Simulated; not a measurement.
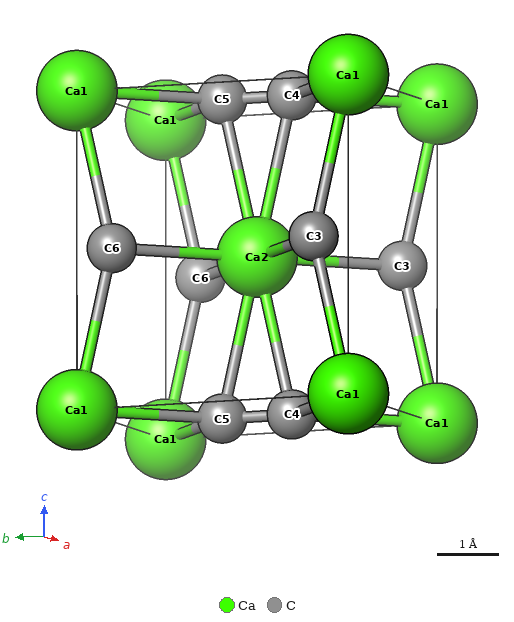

Fig. 1: The structure as given in the input (ball-and-stick view of the cell of the calculation, set on other vectors, seen at an oblique angle; atoms are numbered from 1 in the order of the input). An atom can appear more than once, as a periodic image.

**CaC2: one change and its effect**

System: CaC2 (Immm, 6 atoms in the cell).
Method of run A: DFT, PBE, plane waves, PAW, no spin polarisation.

The structure derives from a Materials Project entry. The geometry comes from this level: r2SCAN. Text and figures count atoms from 1; the logs count them from 0 in places.

Input file, run A:
```yaml
crystal:
  lattice:
    - [4.8703000472, 0.0, 0.0]
    - [0.0, 5.3299405248, 0.0]
    - [0.0, 0.0, 3.7791627878]
  atoms:
    - { symbol: Ca, position: [0.0, 0.0, 0.0] }
    - { symbol: Ca, position: [0.5, 0.5, 0.5] }
    - { symbol: C, position: [0.8718106964, 0.5, 0.0] }
    - { symbol: C, position: [0.6281893036, 0.0, 0.5] }
    - { symbol: C, position: [0.3718106964, 1.0, 0.5] }
    - { symbol: C, position: [0.1281893036, 0.5, 0.0] }
kpoints:
  mp_grid: { grid: [6, 6, 8] }
  band_path:
    path:
      - [0.0, 0.0, 0.0]
      - [0.0, 1.0, -0.2486282447]
      - [0.0, 0.0, -0.7513717553]
      - [-0.9174809992, 0.0, 0.0]
      - [-0.0825190008, 1.0, 0.0]
      - [0.0, 0.5, -0.5]
      - [-0.5, 0.5, -0.5]
      - [-0.5, 0.5, 0.0]
      - [-0.5, 0.0, -0.5]
      - [0.463542, 0.0, 0.0]
    npoints: 1
hamiltonian:
  xc: pbe
scf:
  occupations: { method: fixed }
  n_extra_bands: 5
output:
  forces: true
  stress: true
  eigenvalues: true
```

Launched with:
```bash
dft run input.yaml --threads 2 --pin off --max-ram 3686MiB --backend cpu --events-out ev --progress --plain --runs-dir out
```

Hardware: 2 threads of Arm Neoverse V2, 24 GiB of memory available, shared host.

Output, shortened to warnings, some set-up lines, iterations and results (run A):
```
Basis set: ecut = 420 eV, 1921 PW (Γ), exchange–correlation on 72×72×54 points (8 copies of the dense FFT grid, shifted against one another)
Symmetry: 16 space group operations
k-points: 80 of 288
Initial density: superposition of atomic densities (neutral atoms: chi_scale 0, normalization atom), corrected by the library's trained network
[...]
SCF iter   1: F=—  HF=-4637.423931 eV  |F-HF|=—  |Δ(HF+E_count)|=         —  Δρ=2.38e-3  dr2=6.96e-3  ethr=1.77e-3  ⟨swp⟩=4.5  Hψ=7507  notcnv=0  defer=201
SCF iter   2: F=—  HF=-4637.429079 eV  |F-HF|=—  |Δ(HF+E_count)|=   5.15e-3  Δρ=1.22e-3  dr2=1.36e-3  ethr=1.93e-5  ⟨swp⟩=2.6  Hψ=3487  notcnv=0  defer=240
SCF iter   3: F=—  HF=-4637.431177 eV  |F-HF|=—  |Δ(HF+E_count)|=   2.10e-3  Δρ=3.35e-4  dr2=1.28e-4  ethr=3.78e-6  ⟨swp⟩=2.0  Hψ=2594  notcnv=0  defer=240
SCF iter   4: F=—  HF=-4637.431281 eV  |F-HF|=—  |Δ(HF+E_count)|=   1.04e-4  Δρ=7.91e-5  dr2=5.08e-6  ethr=3.55e-7  ⟨swp⟩=2.5  Hψ=3045  notcnv=0  defer=238
SCF iter   5: F=—  HF=-4637.431413 eV  |F-HF|=—  |Δ(HF+E_count)|=   1.32e-4  Δρ=1.42e-5  dr2=1.63e-7  ethr=1.41e-8  ⟨swp⟩=2.0  Hψ=3021  notcnv=0  defer=136
SCF iter   6: F=-4637.431413 eV  HF=-4637.431413 eV  |F-HF|=5.45e-9  |Δ(HF+E_count)|=   2.32e-7  Δρ=3.74e-6  dr2=1.02e-8  ethr=2.78e-10  ⟨swp⟩=12.5  Hψ=12197  notcnv=0
SCF 1 converged in 6 iterations: F = -4637.431413 eV  dr2 = 1.02e-8
NSCF: frozen V_eff on 10 k-points
SCF converged after 6 iterations
Free energy (F): -4637.431413 eV
Harris-Foulkes:  -4637.431413 eV  (|F-HF|=5.45e-9)
Internal energy: -4637.431413 eV  (E = F + TS)
E sigma→0 (E₀):  -4637.431413 eV
Fermi energy:    4.295465 eV
--- Per-component energies (eV) ---
  E_band       = -312.456262
  E_kinetic    = 903.156411
  E_local      = -1961.692338  (includes V_loc(G=0)·N_el)
  E_nonlocal   = 239.695603
  E_hartree    = 618.655133
  E_xc         = -464.529767
  E_vxc        = -577.060791  (∫ρ·V_xc dr)
  E_paw        = -2112.222635  (= ΣΔE_a)
  E_vpaw       = -153.863738  (= ΣTr[D̂ρ^β])
  E_aug_tail   = 0.000015  (compensation charges beyond the density's cutoff)
  E_ewald      = -1860.493835
  E_smearing   = -0.000000  (= −TS)
  E_closure    = 0.000000  (closes the sum)
  Σ components = -4637.431413   (vs F -4637.431413, Δ=0.00e0)
--- Forces (eV/Å), atoms counted from 1 ---
  atom   1  Ca    -0.00000000     0.00000000     0.00000000
  atom   2  Ca     0.00000000     0.00000000     0.00000000
  atom   3  C     -0.63056170     0.00000000    -0.00000000
  atom   4  C      0.63056170     0.00000000     0.00000000
  atom   5  C     -0.63056170     0.00000000    -0.00000000
  atom   6  C      0.63056170     0.00000000     0.00000000
  max |Σ_I F_I| component: 2.22e-16 eV/Å
--- Stress (GPa, compression-positive) ---
        3.071215       0.000000       0.000000
        0.000000       0.635506       0.000000
        0.000000       0.000000       0.341680
  P = ⅓ Tr σ = 1.3495 GPa (13.495 kbar)
```

The input of run B differs as follows (lines with − go, lines with + come):
```diff
-  xc: pbe
+  xc: r2scan
```

How does run B compare with run A?

The total energies belong to different methods, so their difference says nothing on which is more stable or more accurate. The gap on the mesh goes from 2.39 to 2.77 eV. The pressure goes from 1.35 to 0.00 GPa. The largest force goes from 0.631 to 0.000 eV/Å. The functional changes from PBE to r2SCAN. The number of SCF iterations is the same. The default cutoff goes from 420 to 500 eV with the change. The plane waves at Γ go from 1921 to 2479. On the same kind of shared host run B took about 2.4 times as long.

Output, shortened to warnings, some set-up lines, iterations and results (run B):
```
Basis set: ecut = 500 eV, 2479 PW (Γ), exchange–correlation on 144×160×120 points (64 copies of the dense FFT grid, shifted against one another)
Symmetry: 16 space group operations
k-points: 80 of 288
Initial density: superposition of atomic densities (neutral atoms: chi_scale 0, normalization atom), corrected by the library's trained network
[...]
SCF iter   1: F=—  HF=-4650.789433 eV  |F-HF|=—  |Δ(HF+E_count)|=         —  Δρ=5.97e-3  dr2=3.29e-2  dr2_τ=6.62e-1  ethr=1.77e-3  ⟨swp⟩=4.5  Hψ=7530  notcnv=0  defer=196
SCF iter   2: F=—  HF=-4650.842145 eV  |F-HF|=—  |Δ(HF+E_count)|=   5.27e-2  Δρ=3.60e-3  dr2=9.21e-3  dr2_τ=2.88e-4  ethr=9.13e-5  ⟨swp⟩=2.8  Hψ=4023  notcnv=0  defer=239
SCF iter   3: F=—  HF=-4650.836356 eV  |F-HF|=—  |Δ(HF+E_count)|=   5.79e-3  Δρ=4.89e-4  dr2=3.14e-4  dr2_τ=7.33e-5  ethr=2.56e-5  ⟨swp⟩=3.0  Hψ=3349  notcnv=0  defer=239
SCF iter   4: F=—  HF=-4650.836399 eV  |F-HF|=—  |Δ(HF+E_count)|=   4.29e-5  Δρ=1.72e-4  dr2=2.53e-5  dr2_τ=4.24e-6  ethr=8.72e-7  ⟨swp⟩=2.7  Hψ=3234  notcnv=0  defer=239
SCF iter   5: F=—  HF=-4650.836413 eV  |F-HF|=—  |Δ(HF+E_count)|=   1.44e-5  Δρ=3.82e-5  dr2=1.50e-6  dr2_τ=1.40e-7  ethr=7.03e-8  ⟨swp⟩=2.1  Hψ=2682  notcnv=0  defer=218
SCF iter   6: F=-4650.836414 eV  HF=-4650.836414 eV  |F-HF|=3.15e-8  |Δ(HF+E_count)|=   1.47e-6  Δρ=6.70e-6  dr2=4.41e-8  dr2_τ=2.12e-9  ethr=2.78e-10  ⟨swp⟩=11.1  Hψ=13776  …
SCF 1 converged in 6 iterations: F = -4650.836414 eV  dr2 = 4.41e-8
NSCF: frozen V_eff on 10 k-points
SCF converged after 6 iterations
Free energy (F): -4650.836414 eV
Harris-Foulkes:  -4650.836414 eV  (|F-HF|=3.15e-8)
Internal energy: -4650.836414 eV  (E = F + TS)
E sigma→0 (E₀):  -4650.836414 eV
Fermi energy:    4.014231 eV
--- Per-component energies (eV) ---
  E_band       = -338.914432
  E_kinetic    = 901.666707
  E_local      = -1955.267543  (includes V_loc(G=0)·N_el)
  E_nonlocal   = 237.136759
  E_hartree    = 615.974213
  E_xc         = -459.924422
  E_vxc        = -644.909917  (∫ρ·V_xc dr)
  E_paw        = -2129.387873  (= ΣΔE_a)
  E_vpaw       = -147.096702  (= ΣTr[D̂ρ^β])
  E_aug_tail   = 0.000005  (compensation charges beyond the density's cutoff)
  E_vtau       = 37.605601  (kinetic-family band-sum trace: ∫τ·v_τ [+ j·A + Jᵃ·Aᵃ] dr)
  E_ewald      = -1860.493835
  E_core_change = -0.540426  (= ΣΔE_core)
  E_smearing   = -0.000000  (= −TS)
  E_closure    = -0.000000  (closes the sum)
  Σ components = -4650.836414   (vs F -4650.836414, Δ=0.00e0)
--- Forces (eV/Å), atoms counted from 1 ---
  atom   1  Ca     0.00000000     0.00000000     0.00000000
  atom   2  Ca     0.00000000    -0.00000000    -0.00000000
  atom   3  C     -0.00026558    -0.00000000    -0.00000000
  atom   4  C      0.00026558    -0.00000000    -0.00000000
  atom   5  C     -0.00026558    -0.00000000    -0.00000000
  atom   6  C      0.00026558     0.00000000    -0.00000000
  max |Σ_I F_I| component: 4.16e-17 eV/Å
--- Stress (GPa, compression-positive) ---
        0.015164       0.000000       0.000000
       -0.000000      -0.003383       0.000000
        0.000000       0.000000      -0.020270
  P = ⅓ Tr σ = -0.0028 GPa (-0.028 kbar)
```

The two runs side by side:

| quantity | run A | run B |
| --- | --- | --- |
| outcome | converged | converged |
| free energy per atom (eV) | −772.9052 | −775.1394 |
| gap on the mesh (eV) | 2.39 | 2.77 |
| pressure (GPa) | 1.35 | 0.00 |
| largest force (eV/Å) | 0.631 | 0.000 |
| SCF iterations | 6 | 6 |
| irreducible k-points | 80 | 80 |
| plane waves at Γ | 1921 | 2479 |
| wall time (shared host) | 6 s | 15 s |
